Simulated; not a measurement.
RbAu: several calculations on one system

**1. Relaxation**

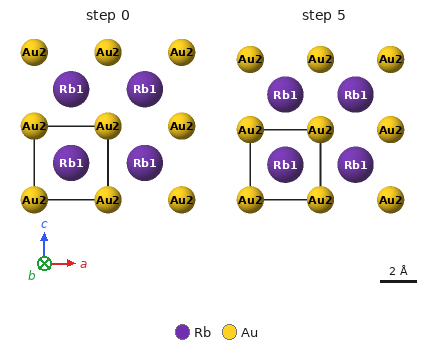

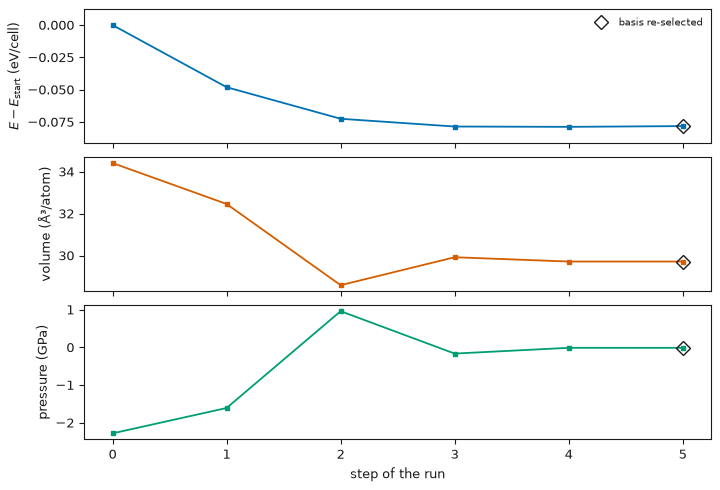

First and last geometry of a relaxation of crystalline RbAu (set up in Pm-3m), with the history of the run. A spheres-only model of the cell of the calculation, repeated 2 × 1 × 2 with one cell outlined, seen along the b axis.

Level of theory: DFT LDA, scalar-relativistic, plane waves, PAW.

Input
```yaml
crystal:
  lattice:
    - [4.098, 0.0, 0.0]
    - [0.0, 4.098, 0.0]
    - [0.0, 0.0, 4.098]
  atoms:
    - { symbol: Rb, position: [0.5, 0.5, 0.5] }
    - { symbol: Au, position: [0.0, 0.0, 0.0] }
basis:
  ecutwfc: 420
kpoints:
  mp_grid: { grid: [10, 10, 10] }
hamiltonian:
  xc: lda
scf:
  occupations: { method: gaussian, width: 0.01 }
output:
  forces: true
  stress: true
  eigenvalues: true
  write_density: true
  write_potential: true
  elf: true
  volumetric_format: npy
relax:
  adjacent_minimum: "off"
  f_tol: 0.005
  max_steps: 80
  cell: { stress_tol: 0.05 }
```

Launched with:
```bash
dft run input.yaml --threads 1 --pin off --max-ram 2560MiB --backend cpu --events-out ev --progress --plain --runs-dir out
```

What do the curves and the structures tell?

Answer. It converged. After 4 accepted moves (5 points after the start) the energy has fallen by 78.2 meV per cell of the calculation. All forces vanish by symmetry, so only the cell relaxes. The pressure goes from −2.28 to −0.01 GPa. The SCF was repeated once at an unchanged geometry on a basis and grid sized afresh for the cell, which shifted the energy by 0.6 meV per cell of the calculation at most. No atom moves by more than 0.005 Å relative to the cell. Cell: a = b = c 4.098 → 3.902 Å (−4.8 %). Volume −13.6 %. Some distances before and after: Rb1–Au2 3.549 → 3.380 Å. The space group stays Pm-3m (No. 221).

```json
{"step": "0", "E − E(0), meV/atom": "0.00", "pressure, GPa": "-2.28", "volume, Å³/atom": "34.410", "note": ""}
{"step": "1", "E − E(0), meV/atom": "-24.04", "pressure, GPa": "-1.61", "volume, Å³/atom": "32.458", "note": ""}
{"step": "2", "E − E(0), meV/atom": "-36.26", "pressure, GPa": "0.96", "volume, Å³/atom": "28.586", "note": ""}
{"step": "3", "E − E(0), meV/atom": "-39.26", "pressure, GPa": "-0.17", "volume, Å³/atom": "29.918", "note": ""}
{"step": "4", "E − E(0), meV/atom": "-39.39", "pressure, GPa": "-0.01", "volume, Å³/atom": "29.714", "note": ""}
{"step": "5", "E − E(0), meV/atom": "-39.09", "pressure, GPa": "-0.01", "volume, Å³/atom": "29.714", "note": "same geometry, new basis"}
```

**2. Relaxation**

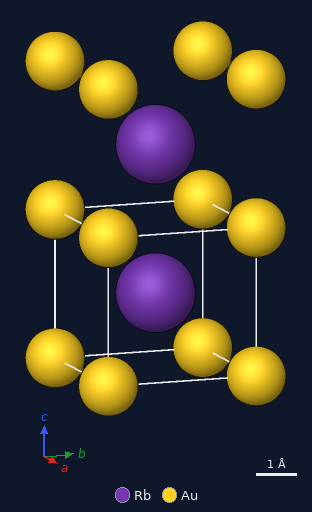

Crystalline RbAu (set up in P4/mmm), before the relaxation. A spheres-only model of the cell of the calculation, repeated 1 × 1 × 2 with one cell outlined, seen slightly off an axis.

Case: uniaxial strain along c of -3.0 %; a, b and atoms relaxed.

Level of theory: DFT LDA, scalar-relativistic, plane waves, PAW.

Input
```yaml
crystal:
  lattice:
    - [3.9316437546, 0.0, 0.0]
    - [0.0, 3.9316437546, 0.0]
    - [0.0, 0.0, 3.785304657]
  atoms:
    - { symbol: Rb, position: [0.5, 0.5, 0.5] }
    - { symbol: Au, position: [0.0, 0.0, 0.0] }
basis:
  ecutwfc: 420
kpoints:
  mp_grid: { grid: [14, 14, 14] }
hamiltonian:
  xc: lda
scf:
  occupations: { method: gaussian, width: 0.1 }
output:
  forces: true
  stress: true
  eigenvalues: true
relax:
  adjacent_minimum: "off"
  f_tol: 0.008
  max_steps: 40
  cell: { stress_tol: 0.015, fix: [c, angles] }
```

Run as
```bash
dft run input.yaml --threads 1 --pin off --max-ram 2560MiB --backend cpu --events-out ev --progress --plain --runs-dir out
```

Q: Where does the relaxation end?

A: No atom moves by more than 0.005 Å relative to the cell. Cell: a = b 3.932 → 3.949 Å (+0.4 %), c unchanged at 3.785 Å. Volume +0.9 %. Among the contacts that change: Rb1–Au2 3.363 → 3.373 Å. Over 2 accepted moves (3 points after the start) the energy falls by 0.2 meV per atom. All forces vanish by symmetry, so only the cell relaxes. Pressure: 0.33 GPa at the start and 0.12 GPa at the end. The SCF was repeated once at an unchanged geometry on a basis and grid sized afresh for the cell, which shifted the energy by less than 0.05 meV per atom at most. The run took 73 s on 1 thread of Intel(R) Xeon(R) Platinum 8259CL CPU @ 2.50GHz (Skylake/Cascade Lake), on a shared host, peak memory 0.58 GiB.

History of the run:

```
step  E − E(0), meV/atom  pressure, GPa  volume, Å³/atom                      note
   0                0.00           0.33           29.256                          
   1               -0.13           0.22           29.382                          
   2               -0.17           0.12           29.511                          
   3               -0.18           0.12           29.511  same geometry, new basis
```

**3. A change**

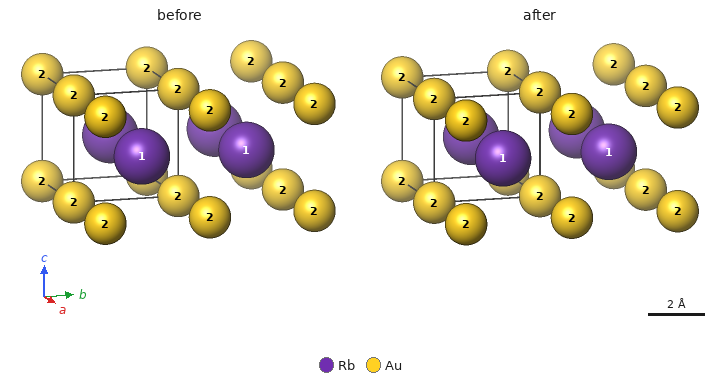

Left: crystalline RbAu (set up in Pm-3m). Right: the same structure after one change, at the same scale. A spheres-only model of the cell of the calculation, repeated 2 × 2 × 1 with one cell outlined, seen slightly off an axis.

These are results of DFT LDA, scalar-relativistic, plane waves, PAW, not measurements. Set-up: plane-wave cutoff 420 eV; k-point mesh 14 × 14 × 14; occupations gaussian; smearing width 0.1 eV; no spin polarisation.

> What distinguishes the right structure from the left one?

Uniaxial strain along c, −3.0 %, is applied. The a and b axes and the atoms are relaxed.

> What does the change do?

Energy change: +1.0 meV per atom. Cell: a = b 3.902 → 3.949 Å (+1.2 %), c 3.902 → 3.785 Å (−3.0 %). Volume −0.7 %. No atom moves by more than 0.005 Å relative to the cell. Near-neighbour distances before and after: Rb–Rb 3.902 → 3.785 to 3.949 Å, Au–Rb 3.380 → 3.373 Å. The space group (tolerance 0.01 Å) goes from Pm-3m (No. 221) to P4/mmm (No. 123).

**4. Series**

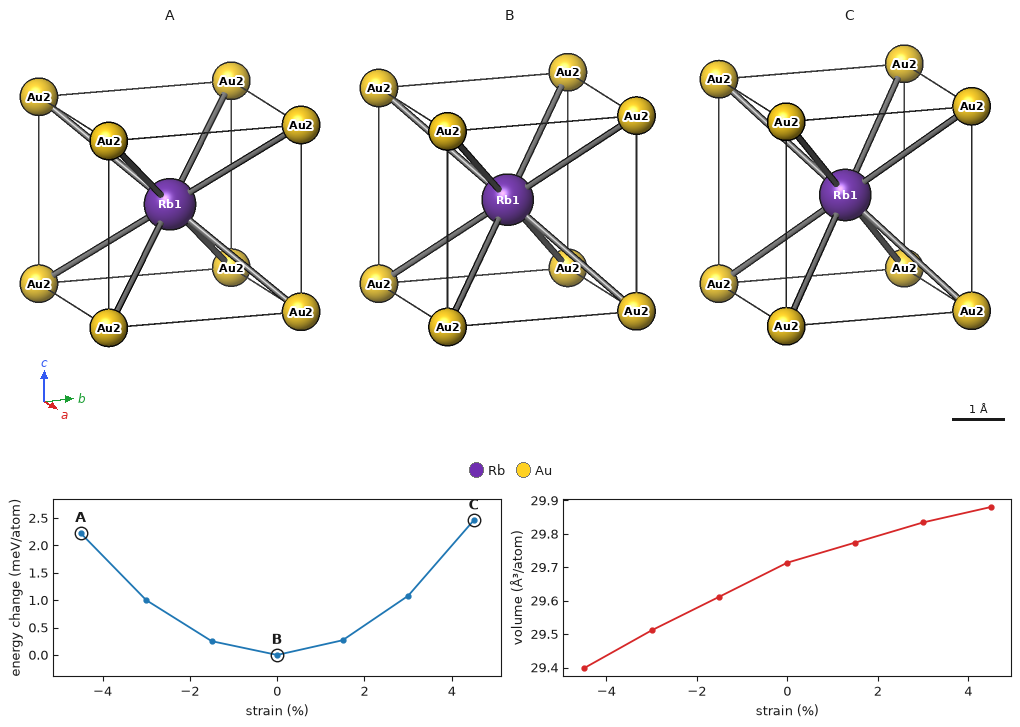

Members of a series of calculations on crystalline RbAu (set up in Pm-3m), marked on the first curve. A ball-and-stick model of the cell of the calculation, seen slightly off an axis.

Computed with DFT LDA, scalar-relativistic, plane waves, PAW. Set-up: plane-wave cutoff 420 eV; k-point mesh 14 × 14 × 14; occupations gaussian; smearing width 0.1 eV; no spin polarisation.

Which kind of strain is it, and how does the structure respond?

Uniaxial strain along c; a, b and atoms relaxed. A (strain −4.5 %): energy change 2.2 meV/atom, volume 29.40 Å³ per atom. B (strain 0.0 %): energy change 0.0 meV/atom, volume 29.71 Å³ per atom. C (strain 4.5 %): energy change 2.5 meV/atom, volume 29.88 Å³ per atom. The rest compares A with C. Cell: a = b 3.972 → 3.828 Å (−3.6 %), c 3.727 → 4.078 Å (+9.4 %). Volume +1.6 %. Some distances before and after: Rb–Rb 3.727 → 4.078 Å, Rb–Rb 3.972 → 3.828 Å, Au–Rb 3.371 → 3.389 Å.
